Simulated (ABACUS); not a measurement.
# Ge: geometry relaxation (part 1 of 2)

The run: geometry relaxation of Ge (I4₁/amd, 2 atoms in the cell). Method and program: Kohn-Sham DFT of a periodic cell, PBEsol, PseudoDojo NC SR 0.4.1 PBE standard, no spin polarisation (ABACUS 3.10.1).

The structure derives from a Materials Project entry.

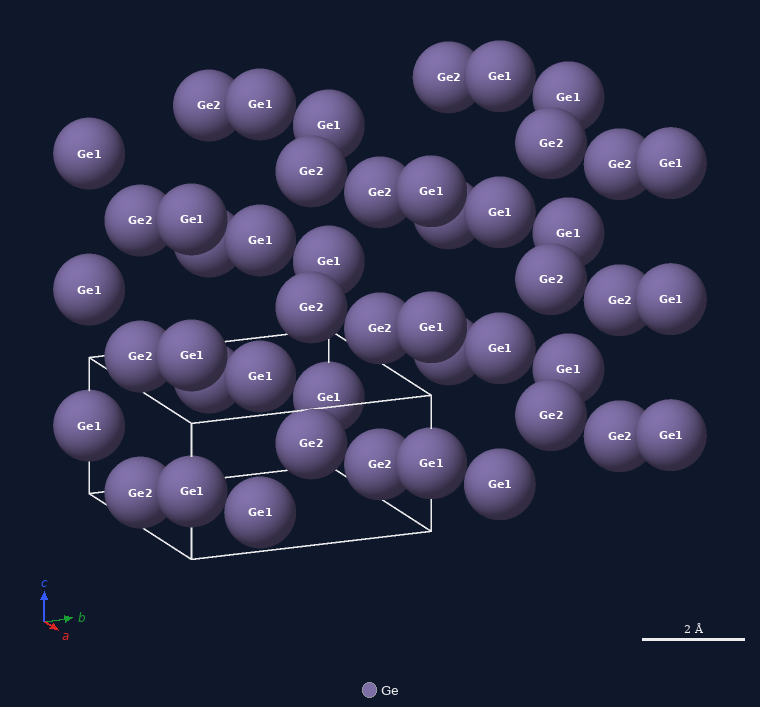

Figure 1. The structure as given in the input (spheres-only view of the cell 2 times as large as that of the calculation, set on its symmetry axes, repeated 1 × 2 × 3, seen slightly off an axis; atoms are numbered from 1 in the order of the input).

## Input file
```
INPUT_PARAMETERS
suffix              Ge
calculation         cell-relax
basis_type          lcao
pseudo_dir          ./
orbital_dir         ./
symmetry            1
dft_functional      pbesol
ecutwfc             100
pseudo_rcut         10
nspin               1
nbands              18
ks_solver           genelpa
smearing_method     fd
smearing_sigma      0.00367493
scf_thr             1e-07
scf_nmax            100
mixing_type         broyden
mixing_beta         0.7
cal_force           1
cal_stress          1
out_mul             1
relax_nmax          60
force_thr_ev        0.005
relax_method        cg
out_stru            1
stress_thr          1
```

## File STRU
```
ATOMIC_SPECIES
Ge 72.6300 Ge.upf

NUMERICAL_ORBITAL
Ge_confined-atom_7au_2s2p2d.orb

LATTICE_CONSTANT
7.3696306677

LATTICE_VECTORS
-0.6601525502 0.6601525502 0.3583255794
0.6601525502 -0.6601525502 0.3583255794
0.6601525502 0.6601525502 -0.3583255794

ATOMIC_POSITIONS
Cartesian

Ge
0.0
2
0.0000000000 0.0000000000 0.3583255794 1 1 1
0.6601525502 0.0000000000 0.1791627897 1 1 1
```

## File KPT
```
K_POINTS
0
Gamma
10 10 10 0 0 0
```

Launch command:
```bash
OMP_NUM_THREADS=1 mpirun -np 4 abacus > log
```

## Log
```
ABACUS v3.10.1

               Atomic-orbital Based Ab-initio Computation at UStc

 ------------------------------------------------------------------------------------

 READING GENERAL INFORMATION
                           global_out_dir = OUT.Ge/
                           global_in_card = INPUT
                               pseudo_dir = ./
                              orbital_dir = ./
                                    DSIZE = 4
                                    GSIZE = 1

 READING UNITCELL INFORMATION
                                    ntype = 1
                  lattice constant (Bohr) = 7.36963
              lattice constant (Angstrom) = 3.89984

 READING ATOM TYPE 1
                               atom label = Ge
                      L=0, number of zeta = 2
                      L=1, number of zeta = 2
                      L=2, number of zeta = 2
             number of atom for this type = 2

                        TOTAL ATOM NUMBER = 2
CARTESIAN COORDINATES ( UNIT =       7.369630667700 Bohr ).
    atom                   x                   y                   z     mag                  vx                  vy                  vz
tauc_Ge1            0.0000000000        0.0000000000        0.3583255794  0.0000        0.0000000000        0.0000000000        0.0000000000
tauc_Ge2            0.6601525502       -0.0000000000        0.1791627897  0.0000        0.0000000000        0.0000000000        0.0000000000

                          Volume (Bohr^3) = 250.014
                             Volume (A^3) = 37.0481

 Lattice vectors: (Cartesian coordinate: in unit of a_0)
            -0.660153           +0.660153           +0.358326
            +0.660153           -0.660153           +0.358326
            +0.660153           +0.660153           -0.358326
 Reciprocal vectors: (Cartesian coordinate: in unit of 2 pi/a_0)
                   +0           +0.757401            +1.39538
            +0.757401                  +0            +1.39538
            +0.757401           +0.757401                  +0
 The esolver type has been set to : ksdft_lcao

                PAO radial cut off (Bohr) = 10

 Read in pseudopotential file is Ge.upf
                     pseudopotential type = NC
          exchange-correlation functional = PBE
                 nonlocal core correction = 1
                        valence electrons = 14
                                     lmax = 2
                           number of zeta = 3
                     number of projectors = 6
                           L of projector = 0
                           L of projector = 0
                           L of projector = 1
                           L of projector = 1
                           L of projector = 2
                           L of projector = 2
 XC functional updated to : pbesol
          exchange-correlation functional = PBESOL
     initial pseudo atomic orbital number = 18

 SETUP THE ELECTRONS NUMBER
            electron number of element Ge = 14
      total electron number of element Ge = 28
            AUTOSET number of electrons:  = 28
                           occupied bands = 14
                                   NLOCAL = 36
                                   NBANDS = 18
                                   NBANDS = 18
                                   NLOCAL = 36

%%%%%%%%%%%%%%%%%%%%%%%%%%%%%%%%%%%%%%%%%%%%%%%%%%%%%%%%%%%%%%%%%%%%%%%%%%%%%%%%%%%%%%%%%%%%%%%%%%%%%%%%%%
 Warning: the number of valence electrons in pseudopotential > 4 for Ge: [Ar] 3d10 4s2 4p2
 Pseudopotentials with additional electrons can yield (more) accurate outcomes, but may be less efficient.
 If you're confident that your chosen pseudopotential is appropriate, you can safely ignore this warning.
%%%%%%%%%%%%%%%%%%%%%%%%%%%%%%%%%%%%%%%%%%%%%%%%%%%%%%%%%%%%%%%%%%%%%%%%%%%%%%%%%%%%%%%%%%%%%%%%%%%%%%%%%%

 SETUP THE PLANE WAVE BASIS
 energy cutoff for charge/potential (unit:Ry) = 400
            fft grid for charge/potential = [ 48, 48, 48 ]
                        fft grid division = [ 4, 4, 4 ]
        big fft grid for charge/potential = [ 12, 12, 12 ]
                                     nbxx = 432
                                     nrxx = 27648

 SETUP PLANE WAVES FOR CHARGE/POTENTIAL
                    number of plane waves = 33817
                         number of sticks = 1159

 PARALLEL PW FOR CHARGE/POTENTIAL
     PROC   COLUMNS(POT)             PW
        1            289           8454
        2            290           8455
        3            290           8455
        4            290           8453
 --------------- sum -------------------
        4           1159          33817
                            number of |g| = 1686
                                  max |g| = 550.082
                                  min |g| = 2.52074

----------- Double Check Mixing Parameters Begin ------------
mixing_type: broyden
mixing_beta: 0.7
mixing_gg0: 1
mixing_gg0_min: 0.1
mixing_ndim: 8
----------- Double Check Mixing Parameters End ------------

 LATTICE VECTORS: (CARTESIAN COORDINATE: IN UNIT OF A0)
            -0.660153           +0.660153           +0.358326
            +0.660153           -0.660153           +0.358326
            +0.660153           +0.660153           -0.358326
                       right hand lattice = 1
                                   NORM_A = 1
                                   NORM_B = 1
                                   NORM_C = 1
                           ALPHA (DEGREE) = 97.377
                           BETA  (DEGREE) = 97.377
                           GAMMA (DEGREE) = 138.005

 The lattice vectors have been changed (STRU_SIMPLE.cif)

(for optimal symmetric configuration:)
                             BRAVAIS TYPE = 6
                     BRAVAIS LATTICE NAME = 06. Tetrogonal I (body-centered)
                                    ibrav = 6
                                    IBRAV = 6
                                  BRAVAIS = BODY CENTERED TETROGONAL CELL
                       LATTICE CONSTANT A = 1.32031
                                C/A RATIO = 0.542792
Original cell was already a primitive cell.
                        ROTATION MATRICES = 16
              PURE POINT GROUP OPERATIONS = 8
                   SPACE GROUP OPERATIONS = 16
                                       C2 = 3
                                       C3 = 0
                                       C4 = 0
                                       C6 = 0
                                       S1 = 2
                                       S3 = 0
                                       S4 = 2
                                       S6 = 0
                              POINT GROUP = D_2d
               POINT GROUP IN SPACE GROUP = D_4h

 SETUP K-POINTS
                                    nspin = 1
                   Input type of k points = Monkhorst-Pack(Gamma)
                                   nkstot = 1000
                       right hand lattice = 1
(for reciprocal lattice: )
                             BRAVAIS TYPE = 6
                     BRAVAIS LATTICE NAME = 06. Tetrogonal I (body-centered)
                                    ibrav = 6
                       right hand lattice = 1
(for k-lattice: )
                             BRAVAIS TYPE = 6
                     BRAVAIS LATTICE NAME = 06. Tetrogonal I (body-centered)
                                    ibrav = 6
                       right hand lattice = 1
                        ROTATION MATRICES = 16
                               nkstot_ibz = 102
K-POINTS REDUCTION ACCORDING TO SYMMETRY
     IBZ    DIRECT_X    DIRECT_Y    DIRECT_Z  WEIGHT  ibz2bz
       1  0.00000000  0.00000000  0.00000000  0.0010       0
       2 -0.10000000  0.00000000  0.10000000  0.0080       1
       3 -0.20000000  0.00000000  0.20000000  0.0080       2
       4 -0.30000000  0.00000000  0.30000000  0.0080       3
       5 -0.40000000  0.00000000  0.40000000  0.0080       4
       6  0.50000000  0.00000000  0.50000000  0.0040       5
       7  0.10000000  0.10000000 -0.20000000  0.0080      11
       8 -0.10000000 -0.20000000  0.30000000  0.0160      12
       9 -0.10000000 -0.30000000  0.40000000  0.0160      13
      10  0.40000000  0.10000000  0.50000000  0.0160      14
      11  0.50000000  0.10000000  0.40000000  0.0160      15
      12 -0.40000000  0.10000000  0.30000000  0.0160      16
      13 -0.10000000  0.30000000 -0.20000000  0.0160      17
      14 -0.20000000  0.10000000  0.10000000  0.0160      18
      15 -0.10000000  0.10000000  0.00000000  0.0040      19
      16 -0.20000000 -0.20000000  0.40000000  0.0080      22
      17  0.30000000  0.20000000  0.50000000  0.0160      23
      18  0.40000000  0.20000000  0.40000000  0.0160      24
      19  0.50000000  0.20000000  0.30000000  0.0160      25
      20 -0.20000000  0.40000000 -0.20000000  0.0160      26
      21 -0.20000000  0.30000000 -0.10000000  0.0160      27
      22 -0.20000000  0.20000000  0.00000000  0.0040      28
      23  0.30000000  0.30000000  0.40000000  0.0080      33
      24  0.40000000  0.30000000  0.30000000  0.0160      34
      25  0.50000000  0.30000000  0.20000000  0.0160      35
      26 -0.40000000  0.30000000  0.10000000  0.0160      36
      27 -0.30000000  0.30000000  0.00000000  0.0040      37
      28  0.40000000  0.40000000  0.20000000  0.0080      44
      29  0.50000000  0.40000000  0.10000000  0.0160      45
      30 -0.40000000  0.40000000  0.00000000  0.0040      46
[... 72 further k points ...]

                               nkstot now = 102
[... K-POINTS DIRECT COORDINATES: 102 rows ...]

           k-point number in this process = 102
       minimum distributed K point number = 102
[... stars of the k points ...]

[... K-POINTS CARTESIAN COORDINATES: 102 rows ...]

[... K-POINTS DIRECT COORDINATES: 102 rows ...]

 SETUP PLANE WAVES FOR WAVE FUNCTIONS
     energy cutoff for wavefunc (unit:Ry) = 100
              fft grid for wave functions = [ 48, 48, 48 ]
                    number of plane waves = 6433
                         number of sticks = 389

 PARALLEL PW FOR WAVE FUNCTIONS
     PROC   COLUMNS(POT)             PW
        1             97           1609
        2             97           1608
        3             97           1608
        4             98           1608
 --------------- sum -------------------
        4            389           6433

 SET NONLOCAL PSEUDOPOTENTIAL PROJECTORS
 max number of nonlocal projetors among all species is 6

 -------------------------------------------
 STEP OF RELAXATION : 1
 -------------------------------------------

 SETUP SEARCHING RADIUS FOR PROGRAM TO SEARCH ADJACENT ATOMS
                  longest orb rcut (Bohr) = 7
   longest nonlocal projector rcut (Bohr) = 1.94
                     search radius (Bohr) = 17.9
              searching radius is (Bohr)) = 17.9
         searching radius unit is (Bohr)) = 7.37
                         PeriodicBoundary = 1
                        Radius(unit:lat0) = 2.43
                                   glayer = [ 5, 5, 4 ]
                             glayer_minus = [ 4, 4, 3 ]

Find the coordinate range of the input atom(unit:lat0).
                                  min_tau = [ -7.26, -7.26, -3.76 ]
                                  max_tau = [ 7.92, 7.26, 4.3 ]
                                BoxNumber = [ 9, 9, 7 ]

 SETUP EXTENDED REAL SPACE GRID FOR GRID INTEGRATION
                          real space grid = [ 48, 48, 48 ]
                 big cell numbers in grid = [ 12, 12, 12 ]
             meshcell numbers in big cell = [ 4, 4, 4 ]
                        extended fft grid = [ 19, 19, 13 ]
                dimension of extened grid = [ 51, 51, 39 ]
                            UnitCellTotal = 125
              Atom number in sub-FFT-grid = 2
    Local orbitals number in sub-FFT-grid = 36
                                ParaV.nnr = 18306
                                 init_chg = atomic

 LCAO ALGORITHM --------------- ION=   1  ELEC=   1--------------------------------

 Density error is 0.0184053283129
----------------------------------------------------------
     Energy           Rydberg                 eV
----------------------------------------------------------
 E_KohnSham     -356.3645199364      -4848.5880361699
 E_Harris       -357.4401510759      -4863.2227486130
 E_Fermi        0.9098086252         12.3785813921
----------------------------------------------------------

 LCAO ALGORITHM --------------- ION=   1  ELEC=   2--------------------------------

 Density error is 0.00566661128662
----------------------------------------------------------
     Energy           Rydberg                 eV
----------------------------------------------------------
 E_KohnSham     -356.3652450128      -4848.5979013405
 E_Harris       -356.4827373693      -4850.1964668597
 E_Fermi        0.9060414138         12.3273258510
----------------------------------------------------------

 LCAO ALGORITHM --------------- ION=   1  ELEC=   3--------------------------------

 Density error is 0.00128058767931
----------------------------------------------------------
     Energy           Rydberg                 eV
----------------------------------------------------------
 E_KohnSham     -356.3652578663      -4848.5980762205
 E_Harris       -356.3578212400      -4848.4968957294
 E_Fermi        0.9057418204         12.3232496742
----------------------------------------------------------

 LCAO ALGORITHM --------------- ION=   1  ELEC=   4--------------------------------

 Density error is 3.83457183909e-05
----------------------------------------------------------
     Energy           Rydberg                 eV
----------------------------------------------------------
 E_KohnSham     -356.3652579394      -4848.5980772160
 E_Harris       -356.3638173510      -4848.5784770055
 E_Fermi        0.9058640421         12.3249125858
----------------------------------------------------------

 LCAO ALGORITHM --------------- ION=   1  ELEC=   5--------------------------------

 Density error is 3.14604372574e-06
----------------------------------------------------------
     Energy           Rydberg                 eV
----------------------------------------------------------
 E_KohnSham     -356.3652579415      -4848.5980772447
 E_Harris       -356.3652633922      -4848.5981514049
 E_Fermi        0.9058819833         12.3251566887
----------------------------------------------------------
```
